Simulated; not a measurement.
Structure data:

```xyz
4
Lattice="4.2230 0.0000 0.0000 0.0000 4.2230 0.0000 0.0000 0.0000 4.2230" Properties=species:S:1:pos:R:3 pbc="T T T"
Ta    0.0000    0.0000    0.0000
Ta    0.0000    2.1115    2.1115
Ta    2.1115    0.0000    2.1115
Ta    2.1115    2.1115    0.0000
```

Interpret the file: composition, symmetry and coordination.

Answer. The element is tantalum. The symmetry is that of Fm-3m (No. 225), on a face-centred cubic lattice. The arrangement is known as face-centred cubic (Cu type). The cell holds four atoms. The neighbours of Ta are twelve Ta in a cuboctahedral arrangement at 2.99 Å. The bonds build a three-dimensional framework.

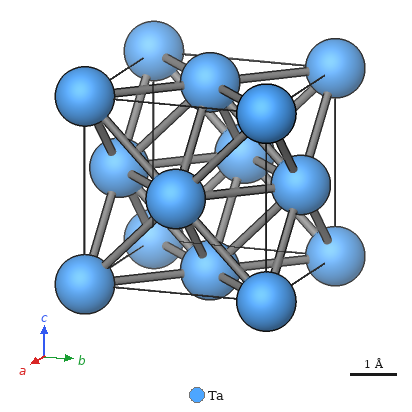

The figure gives a ball-and-stick picture of the atoms, viewed slightly off an axis. Lines trace the edges of the conventional unit cell.

The structure was taken from a structure based on an entry of the Crystallography Open Database. Earlier steps of the study, as a rule a relaxation of our own, may have changed the cell and positions, so they can lie some per cent off the listed ones. It went into a calculation with the program.

Run time: the PBE single point behind this took 6.5 s (wall time) on one thread of Arm Neoverse V1, with a peak memory of 0.38 GiB. The command was `dft run input.yaml --threads 1 --pin off --max-ram 2560MiB --backend cpu --events-out ev --progress --plain --runs-dir out`. The host was shared, so the time is rough. The program was a development build.
